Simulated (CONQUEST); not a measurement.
**Energy of NbAl₃ along an even scaling of the cell**

System: NbAl₃ (8 atoms in the cell).
Method: Kohn-Sham DFT of a periodic cell, PBE, PseudoDojo NC PBE, no spin polarisation (CONQUEST 1.3).

The 7 runs differ only in the geometry, by an even scaling of the cell at fixed fractional positions. The structure derives from a Materials Project entry.

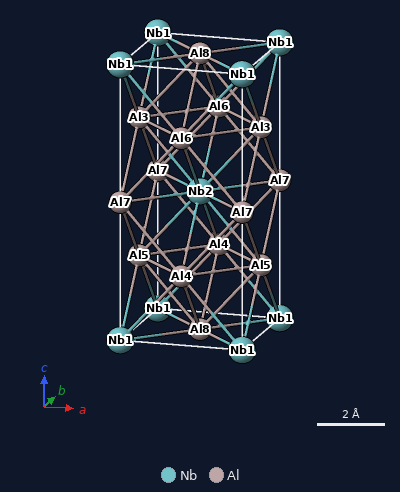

Figure 1. The structure of run 4 (ball-and-stick view of the cell of the calculation, seen slightly off an axis; atoms are numbered from 1 in the order of the input).

### Input of run 4
```
IO.Title NbAl3
IO.Coordinates coords.dat
IO.FractionalAtomicCoords T
IO.Iprint 2
IO.Iprint_init 1
General.NumberOfSpecies 2
General.PseudopotentialType hamann
AtomMove.TypeOfRun static
AtomMove.FullStress T
Grid.PointsAlongX 36
Grid.PointsAlongY 36
Grid.PointsAlongZ 80
DM.SolutionMethod diagon
Diag.MPMesh T
Diag.GammaCentred T
Diag.MPMeshX 7
Diag.MPMeshY 7
Diag.MPMeshZ 3
Diag.kT 0.00183747
minE.SCTolerance 1e-6
SC.MaxIters 100
IO.AtomChargeOutput T
%block ChemicalSpeciesLabel
1 92.910 Nb
2 26.980 Al
%endblock
```

Command:
```bash
OMP_NUM_THREADS=1 Conquest
```

Lattice vectors (Å) and fractional positions of run 4:
```
   3.833966    0.000000    0.000000
   0.000000    3.833966    0.000000
   0.000000    0.000000    8.584901
Nb  0.000000  0.000000  0.000000
Nb  0.500000  0.500000  0.500000
Al  0.000000  0.500000  0.750000
Al  0.500000  0.000000  0.250000
Al  0.000000  0.500000  0.250000
Al  0.500000  0.000000  0.750000
Al  0.000000  0.000000  0.500000
Al  0.500000  0.500000  0.000000
```

Run 5 has the same physical settings and fractional positions; its lattice vectors (Å) are:
```
   3.859357    0.000000    0.000000
   0.000000    3.859357    0.000000
   0.000000    0.000000    8.641756
```

### Results, with one run withheld

| run | volume per atom (Å³) | free energy per atom, from the lowest run given (meV) | pressure (GPa) |
| --- | --- | --- | --- |
| 1 | 14.828 | 37.19 | 11.07 |
| 2 | 15.143 | 18.57 | 7.83 |
| 3 | 15.459 | 6.59 | 4.66 |
| 4 | 15.774 | 0.00 | 2.05 |
| 5 | 16.089 | ? | ? |
| 6 | 16.405 | 0.84 | −2.62 |
| 7 | 16.720 | 8.10 | −4.72 |

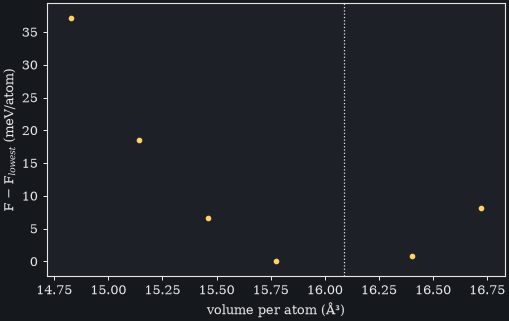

Figure 2. Free energy per atom of the runs given; the dotted line marks run 5.

What should run 5 give?

A cubic polynomial in V^(−2/3) (the Birch–Murnaghan form), fitted to the 6 runs given, misses them by at most 0.21 meV per atom. With x = V^(−2/3) − 0.15950 Å⁻², it reads F = 0.96597 + 2489 x + 5.4275e+05 x² + 18325 x³ (meV per atom). At run 5 it gives −1.84 meV per atom, and the run itself gives −1.74. The slope of the fit gives a pressure −dF/dV of −0.34 GPa there, and the run prints −0.05 GPa. The two needn't agree exactly: the fit is approximate, and the printed stress carries an error of its own. The fit has its minimum at 16.043 Å³ per atom, where V d²F/dV² gives 119 GPa. Cell shape and fractional positions are held, so this is the stiffness under even scaling; the relaxed bulk modulus wasn't computed.

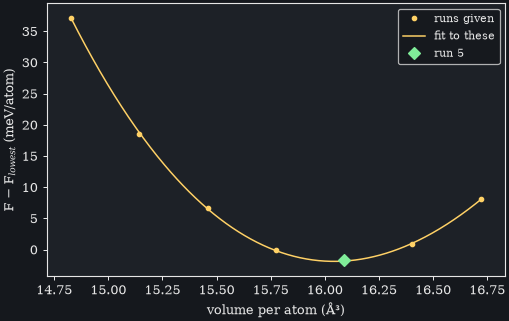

Figure 3. The fit and the withheld run.

### Some lines of the output (run 5)
```
[...]
          DFT Total Energy                 :      -138.262370855081542 Ha
          Free Energy (E-TS)               :      -138.552153163822510 Ha
          DFT Total Energy                 :      -138.532824289256382 Ha
          Free Energy (E-TS)               :      -138.547033708940461 Ha
          DFT Total Energy                 :      -138.545883982149633 Ha
          Free Energy (E-TS)               :      -138.546845649728908 Ha
          DFT Total Energy                 :      -138.546458410180151 Ha
          Free Energy (E-TS)               :      -138.546835390458966 Ha
          DFT Total Energy                 :      -138.546492388740944 Ha
          Free Energy (E-TS)               :      -138.546835893023683 Ha
          DFT Total Energy                 :      -138.546492827597973 Ha
      | Free Energy as E-TS      =      -138.546835893023683 Ha
      |* DFT total energy        =      -138.546492827597973 Ha
    force: Average pressure:     -0.04744018 GPa
```

Notes: With a small basis of atomic orbitals these values can differ much from converged plane-wave results.

Time and hardware: 7 timed runs behind this (PBE equation of state) took 1.7 to 2 min of wall time each (median 1.9 min), on one thread of Intel Xeon Platinum 8488C (Sapphire Rapids). The hosts were shared, so the times are rough.
